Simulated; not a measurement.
Input

```
crystal:
  lattice:
    - [3.0, 0.0, 0.0]
    - [0.0, 3.0, 0.0]
    - [0.0, 0.0, 3.38]
  atoms:
    - { symbol: Nb, position: [0.0072168784, 0.0072168784, 0.0064055133] }
    - { symbol: Ru, position: [0.5, 0.5, 0.5] }
basis:
  ecutwfc: 420
kpoints:
  mp_grid: { grid: [16, 16, 14] }
hamiltonian:
  xc: pbesol
scf:
  occupations: { method: gaussian, width: 0.15 }
output:
  forces: true
  stress: true
  eigenvalues: true
  write_density: true
  write_potential: true
  elf: true
  volumetric_format: npy
```

Run with:

```sh
dft run input.yaml --threads 1 --pin off --max-ram 2560MiB --backend cpu --events-out ev --progress --plain --runs-dir out
```

Below, planes, directions and counts refer to the conventional cell (a = 4.24 Å, b = 4.24 Å, c = 3.38 Å, α = 90.00°, β = 90.00°, γ = 90.00°).

Space group Cm; changed on purpose from its base cell (all Nb atoms moved +0.037 Å, as atom 1 along Cartesian [1 1 1]); computed pressure about 5 GPa in this cell; computed without spin polarisation.

These are results of DFT PBEsol, scalar-relativistic, plane waves, PAW, not measurements.

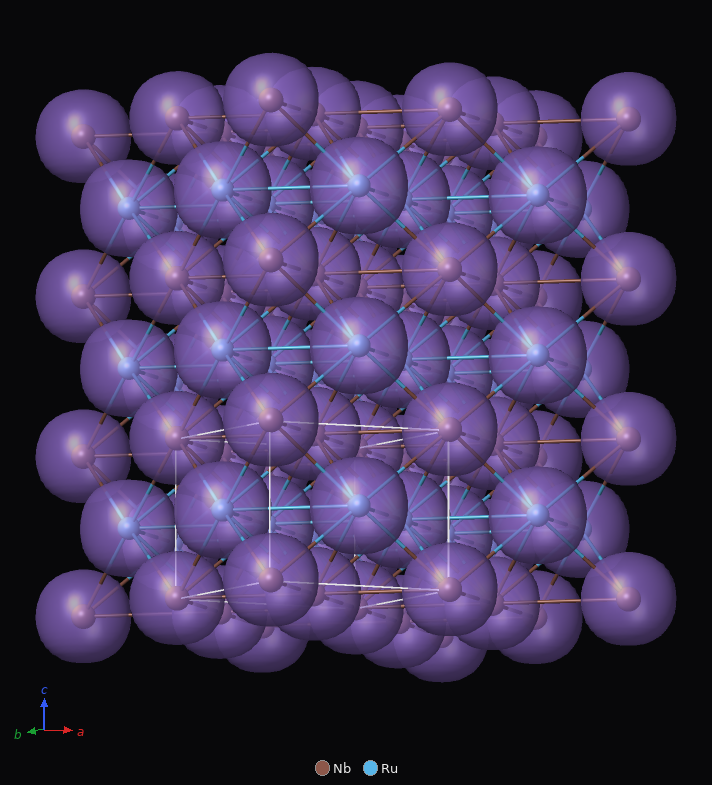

NbRu. Isosurface of the valence charge density (pseudo) at 0.6 e/Å³ (purple), seen at an oblique angle. Sticks mark near contacts.

In a PAW calculation such maps are meaningful between the atoms, not at the nuclei.

> How is the density connected at this value?

At this value the density breaks into separate islands; it holds about 75 % of the electrons treated as valence (semicore included). It bridges none of the near contacts. It is pinched off along the sampled Nb–Ru (2.67 Å), Nb–Nb (3.00 Å), Ru–Ru (3.00 Å) and Nb–Ru (2.72 Å) contacts. On the grid the lowest density along these lines, outside the cores, is 0.39 e/Å³ (Nb–Ru, 2.67 Å), 0.25 e/Å³ (Nb–Nb, 3.00 Å), 0.29 e/Å³ (Ru–Ru, 3.00 Å) and 0.36 e/Å³ (Nb–Ru, 2.72 Å).

> Does the calculation give a band gap?

It has no gap at the Fermi level in this calculation.

The PBEsol single point behind this (2 atoms in its input) took 49 s of wall time on one thread of Arm Neoverse V2, with a peak memory of 0.78 GiB. The host was shared, so the time is rough. The program was a development build.
